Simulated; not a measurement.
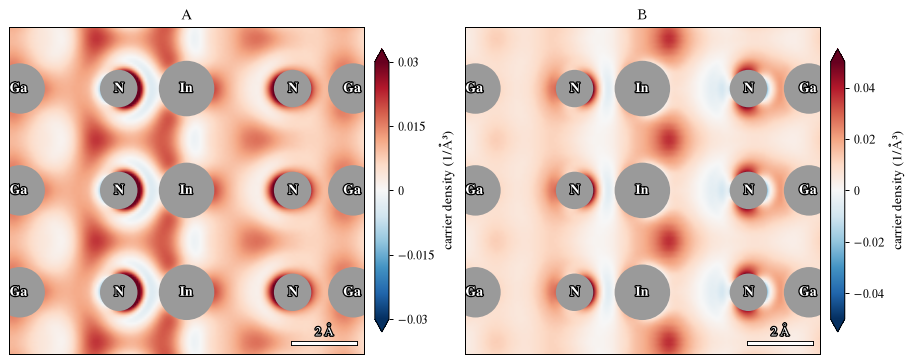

InGa₃N₄, doped once with holes and once with electrons (0.2 e in the calculation's cell of 8 atoms, uniform background, atoms fixed). Each panel shows the carrier's density (positive where it sits) on the (11̄0) plane of the conventional cell; grey discs cover the cores. Cores are masked to 0.9 Å (In), 0.8 Å (Ga) and 0.6 Å (N).

Space group P3m1. The cell comes from a database of computed structures, not from a measurement.

Level of theory: DFT PBE, scalar-relativistic, plane waves, PAW.

> Tell the hole from the electron.

A is the electron: outside the cores it is densest at the edge of the masked core of N; it divides as N about 55 %, Ga about 30 % and In about 15 %. B is the hole: outside the cores it is densest at the edge of the masked core of N; it divides as N about 65 %, Ga about 20 % and In about 15 %. Shares are sums over atomic cells sized by the Bader volumes, which fill 15 % (In), 30 % (Ga) and 55 % (N) of the cell, so only an excess over these marks a preference; they are shares of the net change, screening included, and the band-edge orbitals themselves can be more concentrated.

Cost: 3 timed runs behind this (inputs of 8 atoms) took 64 s of wall time each, on 2 threads of Intel Xeon Platinum 8259CL (Skylake/Cascade Lake). Launch command: `dft run input.yaml --threads 2 --pin off --max-ram 4096MiB --backend cpu --events-out ev --progress --plain --runs-dir out`. The hosts were shared, so the times are rough. The program was a development build.
